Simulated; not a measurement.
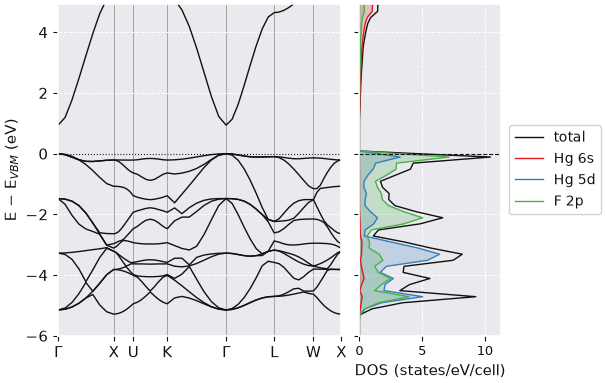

Band structure and density of states. Energies are counted from the top of the valence band. The path runs straight from each named point to the next. The partial curves are projected on Löwdin-orthogonalised atomic shells.

Input of the run:

```
crystal:
  lattice:
    - [0.0, 2.77, 2.77]
    - [2.77, 0.0, 2.77]
    - [2.77, 2.77, 0.0]
  atoms:
    - { symbol: Hg, position: [0.0, 0.0, 0.0] }
    - { symbol: F, position: [0.25, 0.25, 0.25] }
    - { symbol: F, position: [0.75, 0.75, 0.75] }
kpoints:
  mp_grid: { grid: [8, 8, 8] }
  band_path:
    path:
      - [0.0, 0.0, 0.0]
      - [0.5, 0.0, 0.5]
      - [0.625, 0.25, 0.625]
      - [0.375, 0.375, 0.75]
      - [0.0, 0.0, 0.0]
      - [0.5, 0.5, 0.5]
      - [0.5, 0.25, 0.75]
      - [0.5, 0.0, 0.5]
    npoints: 8
scf:
  occupations: { method: fermi_dirac, width: 0.02 }
hamiltonian:
  xc: pbe
  pseudopotentials: { kind: paw }
output:
  forces: true
  stress: true
  eigenvalues: true
  efg: { contact_densities: true }
  populations: true
  bader: true
  dos: { projected: true, de: 0.2, e_range: [-14, 8] }
  write_density: true
  write_potential: true
  elf: true
  volumetric_format: npy
```

Command:
```bash
dft run input.yaml --threads 1 --pin off --max-ram 3072MiB --backend cpu --events-out ev --progress --plain --runs-dir out
```

### Metal, semiconductor or insulator, and what is the gap?

The material is gapped. The gap along this path is 0.94 eV and direct: both edges lie at Γ.

### How many bands meet at the valence-band top?

Three bands meet at the valence-band top at Γ: it is triply degenerate (spin aside).

The cell is at 6 GPa in this functional. Spin-orbit coupling is left out, which matters for Hg.

The calculation behind this (3 atoms in its input) took 34 s on one thread (processor not recorded). The program was a development build.
